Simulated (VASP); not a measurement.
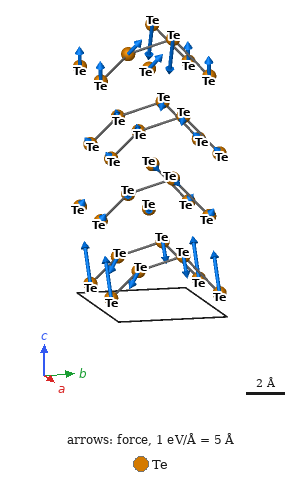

Starting geometry of a slab of composition Te with the computed forces as blue arrows. Style: ball-and-stick. Shown: the 2 × 1 repeat of the cell, outlined in the plane, without the vacuum, slightly off an axis.

The run lets the atoms move in a fixed cell.

Theory: Kohn-Sham DFT of a periodic cell, rev-vdW-DF2, VASP PAW PBE potentials, recommended (VASP).

Input file:
```
PREC = Accurate
ENCUT = 520
EDIFF = 1E-6
ISMEAR = 0
SIGMA = 0.03
LREAL = False
LASPH = True
NELM = 80
ALGO = Normal
ISIF = 2
LWAVE = False
LCHARG = False
LDIPOL = True
IDIPOL = 3
DIPOL = 0.5 0.5 0.500
GGA = MK
LUSE_VDW = True
AGGAC = 0.0
PARAM1 = 0.1234
PARAM2 = 0.711357
ZAB_VDW = -1.8867
IBRION = 2
NSW = 80
EDIFFG = -0.02
```

Command:
```bash
cat potpaw_PBE.64/Te/POTCAR > POTCAR
mpirun -np 4 vasp_std > vasp.out
```

What follows when this structure is relaxed?

Answer. It isn't relaxed: the largest force vector, on Te atoms, is 0.48 eV/Å. The atoms end up moving mostly along the starting forces (cosine between the two patterns 0.91). After 9 geometry steps the energy has fallen by 63.5 meV per cell of the calculation. The largest force component goes from 0.43 to 0.017 eV/Å. The largest moves relative to the layer's centre, 0.085 Å, are those of Te atoms. The lattice vectors keep their values. Some distances before and after: Te–Te 2.921 → 2.854 Å, Te–Te 2.921 → 2.894 Å, Te–Te 2.921 → 2.936 Å. Among the angles between lasting bonds that change: Te–Te–Te 101.7° → 105.3°.

Cost: the rev-vdW-DF2 relaxation behind this (12 atoms in its input) took 19 min on 4 MPI ranks of AMD EPYC 9R45 (Zen 5). The host was shared with other jobs.
